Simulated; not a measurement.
# Ni (Im-3m): convergence with wavefunction cutoff

Aim: find how far wavefunction cutoff must go before the results for Ni settle, at PBE. This setting moves, with any that are tied to it; all else stays.

All numbers are computed with an electronic-structure code; they aren't measurements. Logs are shortened: lines on timing, memory, paths and dates and some standing lists are left out, and cuts for length are marked.

## Step 1: Starting point

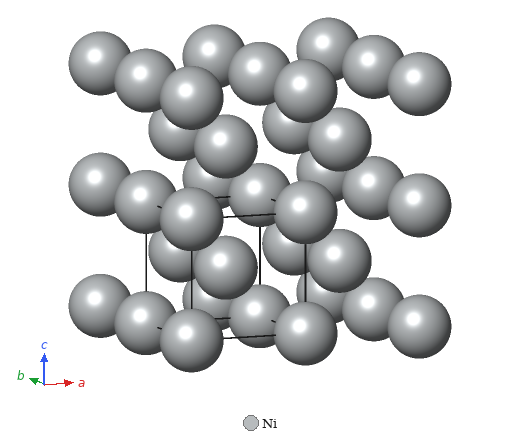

The structure, seen slightly off an axis (nickel light grey).

This isn't the form of Ni at room conditions, which is fcc.

## Step 2: With wavefunction cutoff 400 eV

The input, input.yaml:

```yaml
crystal:
  lattice:
    - [-1.38371547, 1.38371547, 1.38371547]
    - [1.38371547, -1.38371547, 1.38371547]
    - [1.38371547, 1.38371547, -1.38371547]
  atoms:
    - { symbol: Ni, position: [0.0, 0.0, 0.0], spin: 1.0 }
hamiltonian:
  xc: pbe
  pseudopotentials: { kind: nc }
magnetization:
  spin_polarized: true
kpoints:
  mp_grid: { grid: [11, 11, 11] }
scf:
  occupations: { method: gaussian, width: 0.1 }
output:
  forces: true
  stress: true
  eigenvalues: true
basis:
  ecutwfc: "400 eV"
```

Potentials or basis: NC.

Launch:

```sh
dft run input.yaml --threads 2 --pin off --max-ram 5632MiB --backend cpu --events-out ev --progress --plain --runs-dir out
```

Run time: 2.7 s. Hardware: 2 threads of Intel Xeon at 2.50GHz (Skylake/Cascade Lake), shared host; peak memory 0.23 GiB.

What came out:

```
Free energy            : -4378.9704 eV
Pressure               : -154.5 GPa
Band gap on the k mesh : none (metal or under the smearing width)
Net moment             : 0.37 μB per cell
Absolute moment        : 0.38 μB per cell
Site moments           : Ni +0.37 μB
```

## Step 3: With wavefunction cutoff 500 eV

input.yaml: that of step 2 with these lines changed.

```diff
@@ -21,2 +21,2 @@
 basis:
-  ecutwfc: "400 eV"
+  ecutwfc: "500 eV"
```

Potentials or basis: NC.

Launch:

```sh
dft run input.yaml --threads 2 --pin off --max-ram 5632MiB --backend cpu --events-out ev --progress --plain --runs-dir out
```

It took 3.5 s on 2 threads of Intel Xeon at 2.50GHz (Skylake/Cascade Lake), shared host; peak memory 0.23 GiB.

What came out:

| Item | Value |
| --- | --- |
| Free energy | -4481.9266 eV |
| Pressure | 72.5 GPa |
| Band gap on the k mesh | none (metal or under the smearing width) |
| Net moment | 0.00 μB per cell |
| Absolute moment | 0.00 μB per cell |

## Step 4: With wavefunction cutoff 600 eV

input.yaml: that of step 3 with these lines changed.

```diff
@@ -21,2 +21,2 @@
 basis:
-  ecutwfc: "500 eV"
+  ecutwfc: "600 eV"
```

Launch:

```sh
dft run input.yaml --threads 2 --pin off --max-ram 5632MiB --backend cpu --events-out ev --progress --plain --runs-dir out
```

Wall time 4.4 s (2 threads of Intel Xeon at 2.50GHz (Skylake/Cascade Lake), shared host); peak memory 0.24 GiB.

Results:

```
Free energy            : -4553.1787 eV
Pressure               : -68.2 GPa
Band gap on the k mesh : none (metal or under the smearing width)
Net moment             : 0.00 μB per cell
Absolute moment        : 0.00 μB per cell
```

## Step 5: With wavefunction cutoff 700 eV

input.yaml: that of step 4 with these lines changed.

```diff
@@ -21,2 +21,2 @@
 basis:
-  ecutwfc: "600 eV"
+  ecutwfc: "700 eV"
```

Launch:

```sh
dft run input.yaml --threads 2 --pin off --max-ram 5632MiB --backend cpu --events-out ev --progress --plain --runs-dir out
```

It took 4.2 s on 2 threads of Intel Xeon at 2.50GHz (Skylake/Cascade Lake), shared host; peak memory 0.25 GiB.

What came out:

```
Free energy            : -4597.4215 eV
Pressure               : 4.9 GPa
Band gap on the k mesh : none (metal or under the smearing width)
Net moment             : 0.57 μB per cell
Absolute moment        : 0.62 μB per cell
Site moments           : Ni +0.60 μB
```

## Step 6: With wavefunction cutoff 850 eV

input.yaml: that of step 5 with these lines changed.

```diff
@@ -21,2 +21,2 @@
 basis:
-  ecutwfc: "700 eV"
+  ecutwfc: "850 eV"
```

Potentials or basis: NC.

Launch:

```sh
dft run input.yaml --threads 2 --pin off --max-ram 5632MiB --backend cpu --events-out ev --progress --plain --runs-dir out
```

It took 4 s on 2 threads of Intel Xeon at 2.50GHz (Skylake/Cascade Lake), shared host; peak memory 0.26 GiB.

Results (log left out):

| Item | Value |
| --- | --- |
| Free energy | -4627.2999 eV |
| Pressure | -1.2 GPa |
| Band gap on the k mesh | none (metal or under the smearing width) |
| Net moment | 0.62 μB per cell |
| Absolute moment | 0.70 μB per cell |
| Site moments | Ni +0.66 μB |

## Step 7: With wavefunction cutoff 1000 eV

input.yaml: that of step 6 with these lines changed.

```diff
@@ -21,2 +21,2 @@
 basis:
-  ecutwfc: "850 eV"
+  ecutwfc: "1000 eV"
```

Launch:

```sh
dft run input.yaml --threads 2 --pin off --max-ram 5632MiB --backend cpu --events-out ev --progress --plain --runs-dir out
```

Run time: 4.6 s. Hardware: 2 threads of Intel Xeon at 2.50GHz (Skylake/Cascade Lake), shared host; peak memory 0.27 GiB.

It converged, with:

- Free energy: -4634.7083 eV
- Pressure: 6.5 GPa
- Band gap on the k mesh: none (metal or under the smearing width)
- Net moment: 0.62 μB per cell
- Absolute moment: 0.70 μB per cell
- Site moments: Ni +0.66 μB

## Step 8: With wavefunction cutoff 1200 eV

input.yaml: that of step 7 with these lines changed.

```diff
@@ -21,2 +21,2 @@
 basis:
-  ecutwfc: "1000 eV"
+  ecutwfc: "1200 eV"
```

Launch:

```sh
dft run input.yaml --threads 2 --pin off --max-ram 5632MiB --backend cpu --events-out ev --progress --plain --runs-dir out
```

Run time: 5.4 s. Hardware: 2 threads of Intel Xeon at 2.50GHz (Skylake/Cascade Lake), shared host; peak memory 0.29 GiB.

It converged, with:

* Free energy: -4636.0215 eV
* Pressure: 7.7 GPa
* Band gap on the k mesh: none (metal or under the smearing width)
* Net moment: 0.62 μB per cell
* Absolute moment: 0.70 μB per cell
* Site moments: Ni +0.66 μB

## Step 9: With wavefunction cutoff 1400 eV

input.yaml: that of step 8 with these lines changed.

```diff
@@ -21,2 +21,2 @@
 basis:
-  ecutwfc: "1200 eV"
+  ecutwfc: "1400 eV"
```

Potentials or basis: NC.

Launch:

```sh
dft run input.yaml --threads 2 --pin off --max-ram 5632MiB --backend cpu --events-out ev --progress --plain --runs-dir out
```

Run time: 6.1 s. Hardware: 2 threads of Intel Xeon at 2.50GHz (Skylake/Cascade Lake), shared host; peak memory 0.31 GiB.

Results (log left out):

```yaml
Free_energy: -4636.0650 eV
Pressure: 7.8 GPa
Band_gap_on_the_k_mesh: none (metal or under the smearing width)
Net_moment: 0.62 μB per cell
Absolute_moment: 0.70 μB per cell
Site_moments: Ni +0.66 μB
```

## Step 10: With wavefunction cutoff 1700 eV

input.yaml: that of step 9 with these lines changed.

```diff
@@ -21,2 +21,2 @@
 basis:
-  ecutwfc: "1400 eV"
+  ecutwfc: "1700 eV"
```

Potentials or basis: NC.

Launch:

```sh
dft run input.yaml --threads 2 --pin off --max-ram 5632MiB --backend cpu --events-out ev --progress --plain --runs-dir out
```

Log:

```text
Warning: RAYON_NUM_THREADS=2 ignored (pool sized by the plan → 2); use --threads N
Engine: dft, x86_64-unknown-linux-gnu
Pseudopotentials: kind: nc
Pseudopotential: Ni, nc, valence charge 18, recommended cutoff 1400 eV (normal), Ni.nc.paw
Functional definition: PBE
  parameter kappa = 0.804
  parameter beta = 0.06672455060314922
  exchange = pbe_x(kappa = kappa, mu = beta*pi^2/3)
  correlation = pbe_c(beta = beta)
Crystal: 1 atoms, lattice volume = 10.597 Å³
Basis set: ecut = 1700 eV, 1721 PW (Γ), exchange–correlation on 72×72×72 points (8 copies of the dense FFT grid, shifted against one another)
Bands: 14, of which v1, the nominal top of the filled ones, is band 9 counted from 1 (8 counted from 0)
Symmetry: 48 space group operations
Space group: Im-3m (ITA 229), of the structure as read, at distance tolerance 2.2e-5 Å
Magnetic group: BNS 229.140 (UNI 1642), of the structure as read, at distance tolerance 2.2e-5 Å
k-points: 56 of 1331
Non-local potential: Ni, projectors of the file, l = 0: 2, l = 1: 2, l = 2: 2
Initial density: superposition of atomic densities (chi_scale 0.1, normalization cell)
Starting moments: Σ|m| = 1 μB on 1 of 1 site
Initial wavefunctions: pseudopotential atomic-orbital guess
Functional: x = pbe(κ = 0.804, μ = 0.2195149727645171), c = pbe(β = 0.06672455060314922)
iter 1 solved again at ethr=3.13e-4 eV; its pass at ethr=3.10e-3 eV (dr2=5.64e-2 eV) is discarded
SCF iter   1: F=—  HF=-4636.040350 eV  |F-HF|=—  |Δ(HF+E_count)|=         —  Δρ=6.44e-2 (↑4.82e-2 ↓6.44e-2)  dr2=5.69e-2  dr2_m=2.30e-1  M=0.627 μB ∫|m|=0.661 μB  β_m=0.30  ethr=3.13e-4  ⟨swp⟩=1.0  Hψ=11365  notcnv=0
preconditioner: auto → none  [metal: Δε(μ)=0.052 eV  Ē_g=17.288 eV  σ=0.100 eV  W_gap=0.28  n_scr=0 (ndim 8)  ℏωp=36.1 eV  f_vac=0.000  D(μ)=1.42/eV (n_scr^D=18)]
SCF iter   2: F=—  HF=-4636.048573 eV  |F-HF|=—  |Δ(HF+E_count)|=   8.22e-3  Δρ=3.93e-2 (↑3.93e-2 ↓3.85e-2)  dr2=1.15e-2  dr2_m=1.13e-1  M=0.627 μB ∫|m|=0.674 μB  β_m=0.30  ethr=3.13e-4  ⟨swp⟩=1.5  Hψ=1803  notcnv=0
spin-set hold released at iteration 2 (site moments show no strong build): the magnetisation degrees of freedom join the quasi-Newton model from the next iteration; the mixer history was kept
SCF iter   3: F=—  HF=-4636.056177 eV  |F-HF|=—  |Δ(HF+E_count)|=   7.60e-3  Δρ=2.88e-2 (↑2.56e-2 ↓2.88e-2)  dr2=4.85e-3  dr2_m=5.59e-2  M=0.627 μB ∫|m|=0.679 μB  β_m=0.13  ethr=6.37e-5  ⟨swp⟩=1.0  Hψ=1861  notcnv=0
SCF iter   4: F=—  HF=-4636.061727 eV  |F-HF|=—  |Δ(HF+E_count)|=   5.55e-3  Δρ=1.72e-2 (↑1.45e-2 ↓1.72e-2)  dr2=1.54e-3  dr2_m=1.91e-2  M=0.626 μB ∫|m|=0.685 μB  β_m=0.61  ethr=2.70e-5  ⟨swp⟩=1.2  Hψ=1599  notcnv=0
SCF iter   5: F=—  HF=-4636.065348 eV  |F-HF|=—  |Δ(HF+E_count)|=   3.62e-3  Δρ=1.51e-3 (↑1.05e-3 ↓1.51e-3)  dr2=1.81e-5  dr2_m=1.48e-4  M=0.623 μB ∫|m|=0.694 μB  β_m=0.81  ethr=8.54e-6  ⟨swp⟩=2.3  Hψ=2566  notcnv=0
SCF iter   6: F=—  HF=-4636.065417 eV  |F-HF|=—  |Δ(HF+E_count)|=   6.88e-5  Δρ=5.08e-4 (↑2.17e-4 ↓5.08e-4)  dr2=4.38e-6  dr2_m=1.22e-5  M=0.622 μB ∫|m|=0.696 μB  β_m=0.87  ethr=1.00e-7  ⟨swp⟩=2.0  Hψ=2623  notcnv=0
SCF iter   7: F=—  HF=-4636.065418 eV  |F-HF|=—  |Δ(HF+E_count)|=   5.78e-7  Δρ=1.01e-4 (↑1.01e-4 ↓6.23e-5)  dr2=8.29e-8  dr2_m=6.02e-7  M=0.622 μB ∫|m|=0.697 μB  β_m=0.93  ethr=2.43e-8  ⟨swp⟩=2.3  Hψ=2422  notcnv=0
SCF iter   8: F=—  HF=-4636.065418 eV  |F-HF|=—  |Δ(HF+E_count)|=   1.11e-7  Δρ=4.02e-5 (↑1.71e-5 ↓4.02e-5)  dr2=4.17e-8  dr2_m=7.06e-8  M=0.623 μB ∫|m|=0.697 μB  β_m=0.97  ethr=4.61e-10  ⟨swp⟩=5.6  Hψ=6988  notcnv=0
SCF iter   9: F=-4636.065418 eV  HF=-4636.065418 eV  |F-HF|=2.26e-10  |Δ(HF+E_count)|=   8.30e-9  Δρ=4.72e-6 (↑2.54e-6 ↓4.72e-6)  dr2=4.06e-10  dr2_m=1.21e-9  M=0.623 μB ∫|m|=0.697 μB  ethr=2.32e-10  ⟨swp⟩=4.0  Hψ=4598  notcnv=0
SCF 1 converged in 9 iterations: F = -4636.065418 eV  dr2 = 4.06e-10
SCF converged after 9 iterations
Magnetization: 0.6225 μB (9.3113 up, 8.6887 down)
Absolute magnetization: 0.6968 μB (∫|ρ↑−ρ↓|)
Spin contamination: 0.0063 ħ² per cell (⟨S²⟩ above its minimum at these occupations)
Per-site moments (μB) at R_I (Å): [(0.6569789357571965, 0.9886245176193575)]
Free energy (F): -4636.065418 eV
Harris-Foulkes:  -4636.065418 eV  (|F-HF|=2.26e-10)
Internal energy: -4636.058351 eV  (E = F + TS)
E sigma→0 (E₀):  -4636.061884 eV
Entropy (-TS):   -0.007067 eV (-7.067 meV/atom)
Fermi energy:    18.749853 eV
--- Per-component energies (eV) ---
  E_band       = -271.847190
  E_kinetic    = 2284.488851
  E_local      = -3577.363520  (includes V_loc(G=0)·N_el)
  E_nonlocal   = -1000.717747
  E_hartree    = 1319.468134
  E_xc         = -594.325530
  E_vxc        = -617.192271  (∫ρ·V_xc dr)
  E_ewald      = -3067.608538
  E_smearing   = -0.007067  (= −TS)
  E_closure    = -0.000000  (closes the sum)
  Σ components = -4636.065418   (vs F -4636.065418, Δ=0.00e0)
--- Forces (eV/Å), atoms counted from 1 ---
  atom   1  Ni     0.00000000     0.00000000     0.00000000
  max |Σ_I F_I| component: 4.27e-30 eV/Å
--- Stress (GPa, compression-positive) ---
        7.810963      -0.000000      -0.000000
       -0.000000       7.810963      -0.000000
        0.000000       0.000000       7.810963
  P = ⅓ Tr σ = 7.8110 GPa (78.110 kbar)
--- Band table (eV; the first three rows and the last of 112) ---
  k-point 0 ↑: bands = ["-84.7420", "-45.0136", "-45.0136", "-45.0136", "9.5787", "16.2857", "16.2857", "16.2857", "17.7840", "17.7840", "45.2304", "45.2304", "45.2304", "50.2095"]
  k-point 1 ↑: bands = ["-84.7387", "-45.0334", "-45.0204", "-45.0135", "9.9260", "16.2057", "16.2784", "16.4457", "17.7058", "17.7904", "42.7285", "44.5428", "44.7891", "48.2234"]
  k-point 2 ↑: bands = ["-84.7298", "-45.0864", "-45.0388", "-45.0132", "10.9201", "15.9949", "16.2291", "16.8926", "17.5746", "17.8128", "38.1518", "42.5351", "43.9834", "45.0530"]
  k-point 55 ↓: bands = ["-83.9181", "-44.3960", "-44.3929", "-44.3929", "14.7962", "14.8147", "19.1583", "19.1583", "19.2499", "27.3795", "28.9188", "28.9188", "34.7454", "35.5440"]
```

It took 8.3 s on 2 threads of Intel Xeon at 2.50GHz (Skylake/Cascade Lake), shared host; peak memory 0.36 GiB.

What came out:

- Free energy: -4636.0654 eV
- Pressure: 7.8 GPa
- Band gap on the k mesh: none (metal or under the smearing width)
- Net moment: 0.62 μB per cell
- Absolute moment: 0.70 μB per cell
- Site moments: Ni +0.66 μB

## Step 11: Result

```tsv
wavefunction cutoff	energy less the tightest run, at zero smearing (meV/atom)	pressure (GPa)	absolute moment (μB)	SCF cycles	CPU time (s)	peak memory (GiB)
400 eV	257094.83	-154.46	0.38	12	3.1	0.23
500 eV	154138.36	72.48	0.00	14	4.5	0.23
600 eV	82886.23	-68.19	0.00	17	5.4	0.24
700 eV	38644.06	4.95	0.62	10	5.2	0.25
850 eV	8766.69	-1.23	0.70	8	5	0.26
1000 eV	1357.13	6.50	0.70	10	6.8	0.27
1200 eV	43.89	7.70	0.70	10	7.8	0.29
1400 eV	0.46	7.81	0.70	9	8.8	0.31
1700 eV	0.00	7.81	0.70	9	13	0.36
```

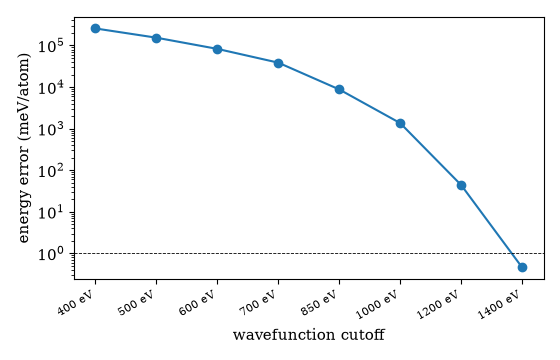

Size of the energy error against the tightest run, which is left out; errors under 0.01 meV/atom are drawn at 0.01, and the dashed line marks 1 meV/atom.

Against the tightest run, the energy stays within 1 meV/atom from 1400 eV on; the pressure stays within 0.1 GPa from 1400 eV on; the absolute moment stays within 0.02 μB from 850 eV on. The tightest run that finished is the yardstick and may itself not be fully converged.
